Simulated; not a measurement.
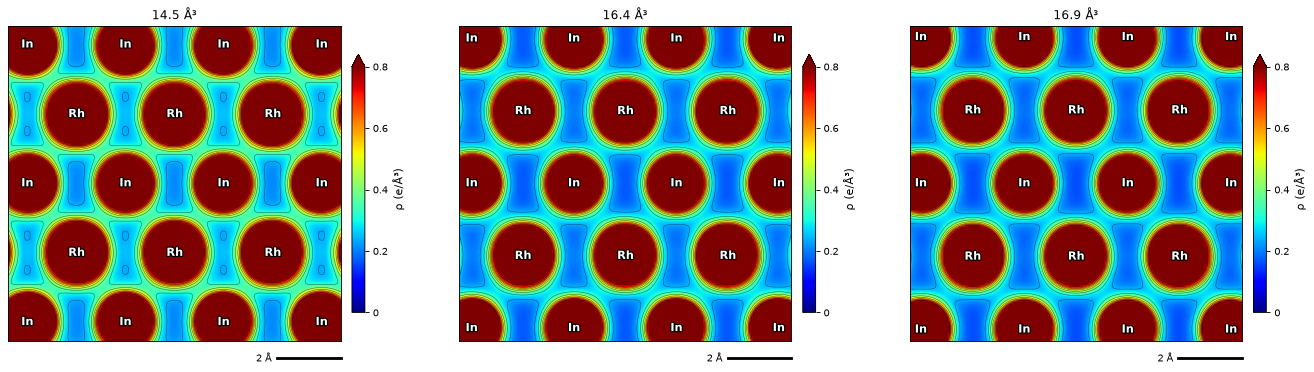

InRh. The valence pseudo-density of cells scaled evenly to different volumes (given per atom above each panel), on the (110) plane of each (indices in the axes of the cell below), at one length scale and on one colour scale.

Computed without spin polarisation.

These are results of DFT r2SCAN, scalar-relativistic, plane waves, PAW, not measurements.

The largest cell:

```yaml
crystal:
  lattice:
    - [3.23598, 0.00000, 0.00000]
    - [0.00000, 3.23598, 0.00000]
    - [0.00000, 0.00000, 3.23598]
  atoms:
    - { symbol: In, position: [0.50000, 0.50000, 0.50000] }
    - { symbol: Rh, position: [0.00000, 0.00000, 0.00000] }
```

| volume (Å³/atom) | In–Rh contact in the plane (Å) | ρ at its midpoint (e/Å³) | pressure (GPa) | 
| --- | --- | --- | --- |
| 14.48 | 2.659 | 0.354 | 30.0 | 
| 15.96 | 2.747 | ? | ? | 
| 16.45 | 2.775 | 0.290 | 0.0 | 
| 16.94 | 2.802 | 0.277 | −4.7 | 

### What values belong in the row with question marks?

Over the known rows ln ρ falls by 1.72 per Å of In–Rh distance (a least-squares line), which gives 0.304 e/Å³ at 2.747 Å; the calculation gives 0.305 e/Å³. For the pressure, a straight line in volume between the neighbouring rows gives 7.5 GPa; the calculation gives 5.6, lower because pressure rises ever faster on compression.

Timing: 4 timed runs behind this (r2SCAN single point; inputs of 2 atoms) needed 12 to 78 s of wall time each, on one thread of Arm Neoverse V1 or Intel Xeon at 2.5 GHz (Skylake/Cascade Lake). Launch command: `dft run input.yaml --threads 1 --pin off --max-ram 2560MiB --backend cpu --events-out ev --progress --plain --runs-dir out`. The hosts were shared, and the program was a development build.
